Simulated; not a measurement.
**BN (slab): density, localisation and related maps**

```xyz
24
Lattice="2.5043 0.0000 0.0000 -1.2522 7.3465 0.0000 0.0000 0.0000 27.0876" Properties=species:S:1:pos:R:3 pbc="T T T"
B     0.0000    5.6041    8.2406
N     1.2522    6.3246    8.0829
N     0.0000    4.3408    8.9473
B     1.2522    4.0523    9.6175
B     0.0000    0.1123    8.9842
N     1.2522    0.5600    9.5665
N     1.2522    3.7265   11.0257
B     0.0000    3.7099   11.7514
B     1.2522    0.7739   10.9965
N     0.0000    0.7938   11.7233
N     0.0000    3.7259   13.1960
B     1.2522    3.7085   13.9206
B     0.0000    0.7734   13.1670
N     1.2522    0.7560   13.8916
N     1.2522    3.6882   15.3644
B     0.0000    3.7080   16.0911
B     1.2522    0.7720   15.3362
N     0.0000    0.7555   16.0619
N     0.0000    3.9219   17.5211
B     1.2522    4.3696   18.1035
B     0.0000    0.4296   17.4702
N     1.2522    0.1411   18.1403
N     1.2522    5.5039   19.0047
B     0.0000    6.2244   18.8470
```

Theory: DFT PBEsol, scalar-relativistic, plane waves, PAW.

Core electrons are frozen (PAW), and the valence fields are smoothed inside the atomic spheres.

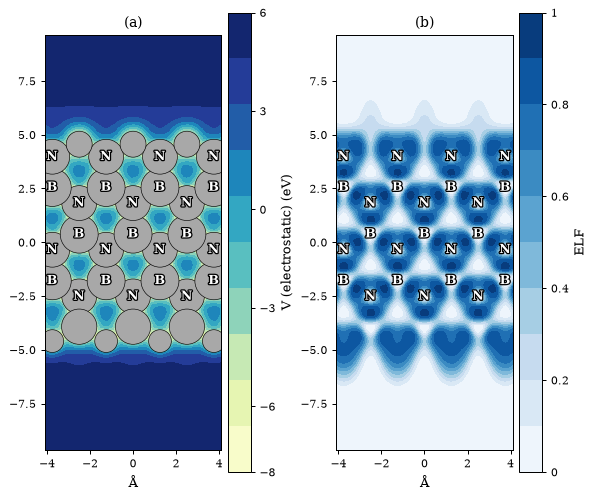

Figure 1. (a) electrostatic potential energy of an electron; (b) ELF on the (010) plane of the calculation cell, a cut from vacuum to vacuum. Grey discs cover the atomic cores in the potential map.

What does the map show?

- Atoms in the plane: N and B.
- Atoms just off the plane (N, 0.6 Å away and B, 0.3 Å away) can leave unmarked features too.
- B–N (1.44 Å): the ELF peaks at about 0.95 between the atoms, as expected for a shared but strongly polarised pair.
- Outside the cores the potential energy rises away from the atoms and is highest in the vacuum; its zero is arbitrary.

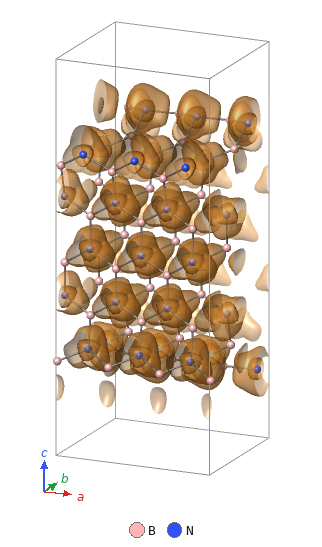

Figure 2. Isosurface of the electron localisation function at 0.7 (orange), seen slightly off an axis. Only the valence region is drawn (cores and ρ < 0.01 e/Å³ removed). Sticks mark near contacts.

What do the ELF domains correspond to?

The ELF exceeds this value in twelve regions on N in which the atom's valence shell and bonds are merged, counted in one cell of 24 atoms. Counts are for one cell; the picture repeats the cell along the surface.

Metal or insulator at this level of theory?

It is gapped, with a Kohn–Sham gap of 4.2 eV on the k-point mesh (the band edges may lie off the mesh, which would make the gap smaller).

Run time: the PBEsol relaxation behind this (24 atoms in its input) took 18 min (wall time) on 2 threads of Arm Neoverse V2, with a peak memory of 1.1 GiB. Launch command: `dft run input.yaml --threads 2 --pin off --max-ram 5120MiB --backend cpu --events-out ev --progress --plain --runs-dir out`. The host was shared, and the program was a development build.
